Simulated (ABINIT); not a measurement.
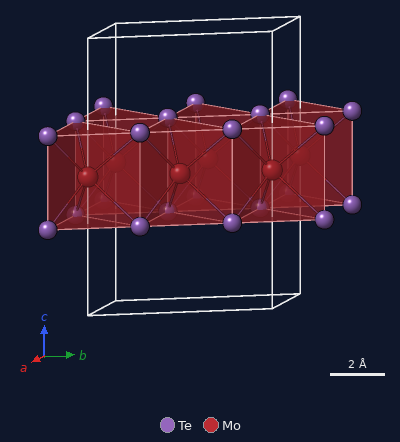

The structure (polyhedral view of the 1 × 2 repeat of the cell, with the vacuum cut short, seen slightly off an axis; polyhedra are completed across the faces of the cell). An atom can appear more than once, as a periodic image.

## Run report: MoTe2, single-point calculation

- system: MoTe2 (3 atoms in the cell)
- method: Kohn-Sham DFT of a periodic cell, LDA, PseudoDojo NC SR LDA v0.4.1 standard, no spin polarisation (ABINIT 10.8.3)

The structure derives from a Materials Project entry.

Output:
```
.Version 10.8.3 of ABINIT
 Symmetries : space group P-6 m 2 (#187); Bravais hP (primitive hexag.)
================================================================================
 Values of the parameters that define the memory need of the present run
     intxc =       0    ionmov =       0      iscf =       7    lmnmax =       6
     lnmax =       6     mgfft =     180  mpssoang =       3    mqgrid =    8820
     natom =       3  nloc_mem =       1    nspden =       1   nspinor =       1
    nsppol =       1      nsym =      12    n1xccc =    2501    ntypat =       2
    occopt =       3   xclevel =       1
       mpw =       12908          nfft =      233280          nkpt =          16
================================================================================
================================================================================

--------------------------------------------------------------------------------
------------- Echo of variables that govern the present computation ------------
--------------------------------------------------------------------------------
 -outvars: echo values of preprocessed input variables --------
            acell      6.7278649629E+00  6.7278649629E+00  3.3115669894E+01 Bohr
              amu      1.27600000E+02  9.59400000E+01
             ecut      3.50000000E+01 Hartree
              ixc           7
         kptrlatt        7    0    0      0    7    0      0    0    2
          kptrlen      4.70950547E+01
            natom           3
            nband          28
            ngfft          36      36     180
             nkpt          16
            nstep         100
             nsym          12
           ntypat           2
           occopt           3
        prtebands           0
           prteig           0
           prtelf           1
           prtpot           1
         prtvclmb           1
           prtvha           1
            prtwf           0
            rprim      1.0000000000E+00  0.0000000000E+00  0.0000000000E+00
                      -5.0000000000E-01  8.6602540380E-01  0.0000000000E+00
                       0.0000000000E+00  0.0000000000E+00  1.0000000000E+00
          spgroup         187
           tolvrs      1.00000000E-10
           tsmear      1.83746611E-03 Hartree
            typat      1  1  2
           xangst     -3.7921339312E-16  2.0555013736E+00  1.7899870002E+00
                      -3.7921339312E-16  2.0555013736E+00  1.5734070820E+01
                       0.0000000000E+00  0.0000000000E+00  0.0000000000E+00
            xcart     -7.1660945627E-16  3.8843346475E+00  3.3825851993E+00
                      -7.1660945627E-16  3.8843346475E+00  2.9733084695E+01
                       0.0000000000E+00  0.0000000000E+00  0.0000000000E+00
             xred      3.3333333333E-01  6.6666666667E-01  1.0214455000E-01
                       3.3333333333E-01  6.6666666667E-01  8.9785545000E-01
                       0.0000000000E+00  0.0000000000E+00  0.0000000000E+00
            znucl       52.00000   42.00000

================================================================================

 chkinp: Checking input parameters for consistency.

================================================================================
== DATASET  1 ==================================================================

--- !DatasetInfo
iteration_state: {dtset: 1, }
dimensions: {natom: 3, nkpt: 16, mband: 28, nsppol: 1, nspinor: 1, nspden: 1, mpw: 12908, }
cutoff_energies: {ecut:  35.0, pawecutdg:  -1.0, }
electrons: {nelect:   4.60000000E+01, charge:   0.00000000E+00, occopt:   3.00000000E+00, tsmear:   1.83746611E-03, }
meta: {optdriver: 0, ionmov: 0, optcell: 0, iscf: 7, paral_kgb: 0, }
...

 Exchange-correlation functional for the present dataset will be:
  LDA: Perdew-Wang 92 LSD fit to Ceperley-Alder data - ixc=7
  J.P.Perdew and Y.Wang, PRB 45, 13244 (1992)

 Real(R)+Recip(G) space primitive vectors, cartesian coordinates (Bohr,Bohr^-1):
 R(1)=  6.7278650  0.0000000  0.0000000  G(1)=  0.1486356  0.0858148  0.0000000
 R(2)= -3.3639325  5.8265020  0.0000000  G(2)=  0.0000000  0.1716296  0.0000000
 R(3)=  0.0000000  0.0000000 33.1156699  G(3)=  0.0000000  0.0000000  0.0301972
 Unit cell volume ucvol=  1.2981316E+03 bohr^3
 Angles (23,13,12)=  9.00000000E+01  9.00000000E+01  1.20000000E+02 degrees

 getcut: wavevector=  0.0000  0.0000  0.0000  ngfft=  36  36 180
         ecut(hartree)=     35.000   => boxcut(ratio)=   2.00921

--- Pseudopotential description ------------------------------------------------
- pspini: atom type   1  psp file is ./Te.upf
12 -1012 2 -1 1278                            pspcod,pspxc,lmax,lloc,mmax
     nproj     2     2     2

- pspini: atom type   2  psp file is ./Mo.upf
12 -1012 2 -1 1602                            pspcod,pspxc,lmax,lloc,mmax
     nproj     2     2     2

   4.05643625E+03                                ecore*ucvol(ha*bohr**3)
--------------------------------------------------------------------------------

================================================================================

--- !BeginCycle
iteration_state: {dtset: 1, }
solver: {iscf: 7, nstep: 100, nline: 4, wfoptalg: 0, }
tolerances: {tolvrs: 1.00E-10, }
...

     iter   Etot(hartree)      deltaE(h)  residm     vres2
 ETOT  1  -278.25672035513    -2.783E+02 9.193E-01 6.133E+03
 ETOT  2  -276.55420836512     1.703E+00 4.857E-02 6.251E+04
 ETOT  3  -279.60485400083    -3.051E+00 5.234E-03 1.882E+03
 ETOT  4  -279.63934609025    -3.449E-02 4.882E-03 8.694E+02
 ETOT  5  -279.65105750049    -1.171E-02 2.381E-04 3.241E+02
 ETOT  6  -279.65341456172    -2.357E-03 8.097E-04 2.186E+02
 ETOT  7  -279.65520318421    -1.789E-03 2.916E-05 1.072E+02
 ETOT  8  -279.65578680057    -5.836E-04 8.327E-05 5.660E+01
 ETOT  9  -279.65593269514    -1.459E-04 3.777E-05 3.551E+01
 ETOT 10  -279.65606573477    -1.330E-04 9.883E-06 1.373E+01
 ETOT 11  -279.65607246167    -6.727E-06 7.816E-06 7.438E+00
 ETOT 12  -279.65607276724    -3.056E-07 4.137E-06 2.930E+00
 ETOT 13  -279.65607928511    -6.518E-06 4.113E-06 2.097E-01
 ETOT 14  -279.65607953653    -2.514E-07 2.223E-06 2.436E-03
 ETOT 15  -279.65607956126    -2.473E-08 2.516E-07 7.322E-04
 ETOT 16  -279.65607957031    -9.053E-09 4.510E-08 5.123E-06
 ETOT 17  -279.65607957026     5.701E-11 3.353E-09 1.362E-05
 ETOT 18  -279.65607957044    -1.799E-10 1.673E-09 6.299E-07
 ETOT 19  -279.65607957044    -1.137E-12 3.148E-10 3.725E-07
 ETOT 20  -279.65607957042     1.904E-11 2.044E-10 5.936E-08
 ETOT 21  -279.65607957044    -2.512E-11 4.413E-11 1.735E-08
 ETOT 22  -279.65607957047    -2.240E-11 2.654E-11 1.062E-08
 ETOT 23  -279.65607957047    -2.274E-13 8.741E-12 3.588E-09
 ETOT 24  -279.65607957050    -3.342E-11 3.502E-12 9.482E-10
 ETOT 25  -279.65607957038     1.168E-10 2.092E-12 1.216E-10
 ETOT 26  -279.65607957037     8.129E-12 4.697E-13 2.331E-11

 At SCF step   26       vres2   =  2.33E-11 < tolvrs=  1.00E-10 =>converged.

 Compute ELF
--------------------------------------------------------------------------------

 Compute kinetic energy density

 Compute gradient of the electron density
 Electron Localization Function (ELF) [min:0;max:1]
)     Maximum=    8.6651E-01  at reduced coord.    0.3333    0.6667    0.8111
)     Minimum=    0.0000E+00  at reduced coord.    0.3333    0.6667    0.1000
   Integrated=    2.1314E+02

--------------------------------------------------------------------------------
 End of ELF section

 Cartesian components of stress tensor (hartree/bohr^3)
  sigma(1 1)=  6.96563041E-05  sigma(3 2)=  0.00000000E+00
  sigma(2 2)=  6.96563040E-05  sigma(3 1)=  0.00000000E+00
  sigma(3 3)=  4.22226605E-05  sigma(2 1)=  0.00000000E+00

--- !ResultsGS
iteration_state: {dtset: 1, }
comment   : Summary of ground state results
lattice_vectors:
- [  6.7278650,   0.0000000,   0.0000000, ]
- [ -3.3639325,   5.8265020,   0.0000000, ]
- [  0.0000000,   0.0000000,  33.1156699, ]
lattice_lengths: [   6.72786,    6.72786,   33.11567, ]
lattice_angles: [ 90.000,  90.000, 120.000, ] # degrees, (23, 13, 12)
lattice_volume:   1.2981316E+03
convergence: {deltae:  8.129E-12, res2:  2.331E-11, residm:  4.697E-13, diffor: null, }
etotal    :  -2.79656080E+02
entropy   :   0.00000000E+00
fermie    :   1.13550105E-02
cartesian_stress_tensor: # hartree/bohr^3
- [  6.96563041E-05,   0.00000000E+00,   0.00000000E+00, ]
- [  0.00000000E+00,   6.96563040E-05,   0.00000000E+00, ]
- [  0.00000000E+00,   0.00000000E+00,   4.22226605E-05, ]
pressure_GPa:  -1.7803E+00
xred      :
- [  3.3333E-01,   6.6667E-01,   1.0214E-01, Te]
- [  3.3333E-01,   6.6667E-01,   8.9786E-01, Te]
- [  0.0000E+00,   0.0000E+00,   0.0000E+00, Mo]
cartesian_forces: # hartree/bohr
- [ -1.06726091E-28,  -6.16183372E-29,  -7.09351325E-03, ]
- [ -1.06726091E-28,  -6.16183372E-29,   7.09351325E-03, ]
- [  2.13452181E-28,   1.23236674E-28,  -2.89120579E-19, ]
force_length_stats: {min:   2.89120579E-19, max:   7.09351325E-03, mean:   4.72900884E-03, }
...

 Integrated electronic density in atomic spheres:
 ------------------------------------------------
 Atom  Sphere_radius  Integrated_density
    1        2.00000         11.98523878
    2        2.00000         11.98523878
    3        2.00000         10.53165634
================================================================================

 ----iterations are completed or convergence reached----

 Mean square residual over all n,k,spin=   24.664E-16; max=  46.968E-14
 reduced coordinates (array xred) for    3 atoms
       0.333333333333      0.666666666667      0.102144550000
       0.333333333333      0.666666666667      0.897855450000
       0.000000000000      0.000000000000      0.000000000000
 rms dE/dt=  1.1074E-01; max dE/dt=  2.3491E-01; dE/dt below (all hartree)
    1       0.000000000000      0.000000000000      0.234906443312
    2       0.000000000000      0.000000000000     -0.234906443312
    3       0.000000000000      0.000000000000      0.000000000000

 cartesian coordinates (angstrom) at end:
    1     -0.00000000000000     2.05550137357757     1.78998700019788
    2     -0.00000000000000     2.05550137357757    15.73407081980212
    3      0.00000000000000     0.00000000000000     0.00000000000000

 cartesian forces (hartree/bohr) at end:
    1     -0.00000000000000    -0.00000000000000    -0.00709351325404
    2     -0.00000000000000    -0.00000000000000     0.00709351325404
    3      0.00000000000000     0.00000000000000    -0.00000000000000
 frms,max,avg= 3.3439142E-03 7.0935133E-03   0.000E+00  0.000E+00  0.000E+00 h/b

 cartesian forces (eV/Angstrom) at end:
    1     -0.00000000000000    -0.00000000000000    -0.36476311744081
    2     -0.00000000000000    -0.00000000000000     0.36476311744081
    3      0.00000000000000     0.00000000000000    -0.00000000000000
 frms,max,avg= 1.7195098E-01 3.6476312E-01   0.000E+00  0.000E+00  0.000E+00 e/A
 length scales=  6.727864962930  6.727864962930 33.115669894373 bohr
              =  3.560232814000  3.560232814000 17.524057820000 angstroms
 Fermi (or HOMO) energy (hartree) =   0.01136   Average Vxc (hartree)=  -0.18697
 Eigenvalues (hartree) for nkpt=  16  k points:
 kpt#   1, nband= 28, wtk=  0.01020, kpt=  0.0000  0.0000  0.0000 (reduced coord)
  -2.23338   -1.34517   -1.34517   -1.34470   -1.34470   -1.34295   -1.34295   -1.34255
  -1.34255   -1.34224   -1.34188   -1.28511   -1.28031   -1.28031   -0.47155   -0.43576
  -0.18836   -0.07066   -0.07066   -0.06809   -0.04146   -0.04146   -0.02211    0.10323
   0.10323    0.11349    0.11349    0.15141
      occupation numbers for kpt#   1
   2.00000    2.00000    2.00000    2.00000    2.00000    2.00000    2.00000    2.00000
   2.00000    2.00000    2.00000    2.00000    2.00000    2.00000    2.00000    2.00000
   2.00000    2.00000    2.00000    2.00000    2.00000    2.00000    2.00000    0.00000
   0.00000    0.00000    0.00000    0.00000
 prteigrs : prtvol=0 or 1, do not print more k-points.

--- !EnergyTerms
iteration_state     : {dtset: 1, }
comment             : Components of total free energy in Hartree
kinetic             :  1.35933258105521E+02
hartree             :  4.93299109265684E+02
xc                  : -5.88030278179462E+01
Ewald energy        :  2.70594040282725E+02
psp_core            :  3.12482676688963E+00
local_psp           : -1.07458858753041E+03
non_local_psp       : -4.92156986251196E+01
internal            : -2.79656079552652E+02
'-kT*entropy'       : -1.77224762561398E-08
total_energy        : -2.79656079570374E+02
total_energy_eV     : -7.60982959722624E+03
band_energy         : -4.20252600929216E+01
...

 Cartesian components of stress tensor (hartree/bohr^3)
  sigma(1 1)=  6.96563041E-05  sigma(3 2)=  0.00000000E+00
  sigma(2 2)=  6.96563040E-05  sigma(3 1)=  0.00000000E+00
  sigma(3 3)=  4.22226605E-05  sigma(2 1)=  0.00000000E+00

-Cartesian components of stress tensor (GPa)         [Pressure= -1.7803E+00 GPa]
- sigma(1 1)=  2.04935922E+00  sigma(3 2)=  0.00000000E+00
- sigma(2 2)=  2.04935922E+00  sigma(3 1)=  0.00000000E+00
- sigma(3 3)=  1.24223356E+00  sigma(2 1)=  0.00000000E+00

== END DATASET(S) ==============================================================
================================================================================

 -outvars: echo values of variables after computation  --------
            acell      6.7278649629E+00  6.7278649629E+00  3.3115669894E+01 Bohr
           etotal     -2.7965607957E+02
            fcart     -1.0672609069E-28 -6.1618337188E-29 -7.0935132540E-03
                      -1.0672609069E-28 -6.1618337188E-29  7.0935132540E-03
                       2.1345218138E-28  1.2323667438E-28 -2.8912057933E-19
            rprim      1.0000000000E+00  0.0000000000E+00  0.0000000000E+00
                      -5.0000000000E-01  8.6602540380E-01  0.0000000000E+00
                       0.0000000000E+00  0.0000000000E+00  1.0000000000E+00
           strten      6.9656304138E-05  6.9656304049E-05  4.2222660457E-05
                       0.0000000000E+00  0.0000000000E+00  0.0000000000E+00
           xangst     -3.7921339312E-16  2.0555013736E+00  1.7899870002E+00
                      -3.7921339312E-16  2.0555013736E+00  1.5734070820E+01
                       0.0000000000E+00  0.0000000000E+00  0.0000000000E+00
             xred      3.3333333333E-01  6.6666666667E-01  1.0214455000E-01
                       3.3333333333E-01  6.6666666667E-01  8.9785545000E-01
                       0.0000000000E+00  0.0000000000E+00  0.0000000000E+00
 Calculation completed.
```

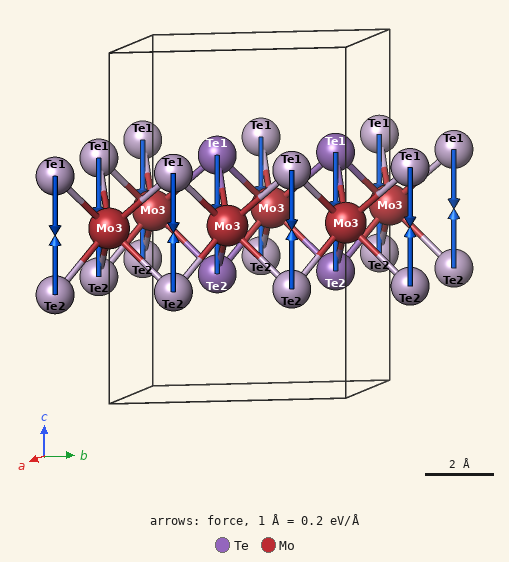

Forces on the atoms as blue arrows (ball-and-stick view of the 1 × 2 repeat of the cell, with the vacuum cut short, seen slightly off an axis; neighbours outside the cell are drawn fainter; atoms are numbered from 1 in the order of the input). The largest act on Te1, Te2 (0.36 eV/Å). The geometry is not a stationary point of this energy.

This output came from the following input.

Input file:
```
pp_dirpath "./"
pseudos "Te.upf, Mo.upf"

acell 3.560232814 3.560232814 17.52405782 Angstrom
rprim
     1.0000000000     0.0000000000     0.0000000000
    -0.5000000000     0.8660254038     0.0000000000
     0.0000000000     0.0000000000     1.0000000000
ntypat 2
znucl 52 42
natom 3
typat 1 1 2
xred
     0.3333333333     0.6666666667     0.1021445500
     0.3333333333     0.6666666667     0.8978554500
     0.0000000000     0.0000000000     0.0000000000

ecut 952.398519 eV

kptopt 1
ngkpt 7 7 2
nshiftk 1
shiftk 0.0 0.0 0.0

ixc 7

nband 28
occopt 3
tsmear 0.05 eV

nstep 100
tolvrs 1.0e-10

iomode 3
prtwf 0
prteig 0
prtebands 0
prtden 1
prtvha 1
prtvclmb 1
prtpot 1
prtelf 1
```

Run as:
```bash
mpirun --bind-to none -np 4 abinit run.abi > log 2>&1
```

Results in brief:

| quantity | value |
| --- | --- |
| outcome | converged |
| space group (tolerance 0.01 Å) | P-6m2 (187) |
| electrons treated | 46 |
| free energy | −7609.8296 eV |
| Fermi energy | 0.309 eV |
| gap on the k-point mesh | 1.37 eV |
| pressure | −1.78 GPa |
| largest force (length of the vector) | 0.365 eV/Å |
| hardware | 4 threads of Intel Xeon @ 2.50GHz (Skylake/Cascade Lake), 189 GiB of memory available, shared host |
| wall time | 5.7 min (CPU time 23 min) |
| peak memory | 0.52 GiB |
